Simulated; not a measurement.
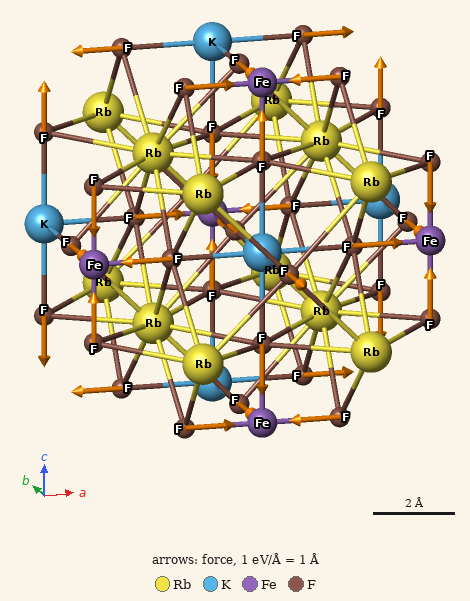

Starting geometry of crystalline KRb2FeF6 (set up in Fm-3m) (coarse preliminary run) with the computed forces as orange arrows. The picture is a ball-and-stick view of the atoms within 5.8 Å of the atom that moves most (axes of the conventional cell (4 times the calculation's cell)), seen slightly off an axis. Lengths and directions refer to the drawn axes.

Case: Na replaced by K, relaxed.

Computed with DFT PBE+D3(BJ), scalar-relativistic, plane waves, PAW.

Input
```yaml
crystal:
  lattice:
    - [0.0, 4.3386547624, 4.3386547624]
    - [4.3386547624, 0.0, 4.3386547624]
    - [4.3386547624, 4.3386547624, 0.0]
  atoms:
    - { symbol: Rb, position: [0.25, 0.25, 0.25] }
    - { symbol: Rb, position: [0.75, 0.75, 0.75] }
    - { symbol: K, position: [0.5, 0.5, 0.5] }
    - { symbol: Fe, position: [0.0, 0.0, 0.0], spin: 4.33 }
    - { symbol: F, position: [0.7696887335, 0.2303112665, 0.2303112665], spin: 0.13 }
    - { symbol: F, position: [0.2303112665, 0.7696887335, 0.2303112665], spin: 0.13 }
    - { symbol: F, position: [0.2303112665, 0.7696887335, 0.7696887335], spin: 0.13 }
    - { symbol: F, position: [0.7696887335, 0.2303112665, 0.7696887335], spin: 0.13 }
    - { symbol: F, position: [0.2303112665, 0.2303112665, 0.7696887335], spin: 0.13 }
    - { symbol: F, position: [0.7696887335, 0.7696887335, 0.2303112665], spin: 0.13 }
basis:
  ecutwfc: 420
kpoints:
  mp_grid: { grid: [4, 4, 4] }
hamiltonian:
  xc: pbe
  dispersion: d3bj
scf:
  occupations: { method: gaussian, width: 0.1 }
output:
  forces: true
  stress: true
  eigenvalues: true
  populations: true
magnetization:
  spin_polarized: true
relax:
  adjacent_minimum: "off"
  f_tol: 0.0325
  max_steps: 70
  cell: { stress_tol: 0.24 }
```

Launched with:
```bash
dft run input.yaml --threads 2 --pin off --max-ram 5120MiB --backend cpu --events-out ev --progress --plain --runs-dir out
```

### What follows when this structure is relaxed?

It isn't relaxed: the largest force vector, on F atoms, is 1.32 eV/Å. The atoms end up moving mostly along the starting forces (cosine between the two patterns 1.00). After 3 accepted moves (5 points after the start) the energy has fallen by 47.7 meV per atom. The largest force component goes from 1.3 to 0.011 eV/Å. The pressure goes from 2.42 to 0.18 GPa. The SCF was repeated twice at an unchanged geometry on a basis and grid sized afresh for the cell, which shifted the energy by 6.0 meV per atom at most. The largest moves relative to the cell, 0.100 Å, are those of F5, F6, F7, F8, F9 and F10. F8 goes along +b. Rb and K and Fe stay in place. The volume changes by +9.3 %, with a = b = c 8.677 → 8.937 Å (+3.0 %). Among the contacts that change: K3–F10 2.340 → 2.510 Å, Rb1–F10 3.073 → 3.172 Å, Fe4–F10 1.998 → 1.958 Å. Among the angles between lasting bonds that change: Rb1–F5–Rb1 173.6° → 170.0°. The space group stays Fm-3m (No. 225). The run took 27 s on 2 threads of Intel(R) Xeon(R) Platinum 8488C (Sapphire Rapids), on a shared host, peak memory 0.66 GiB.
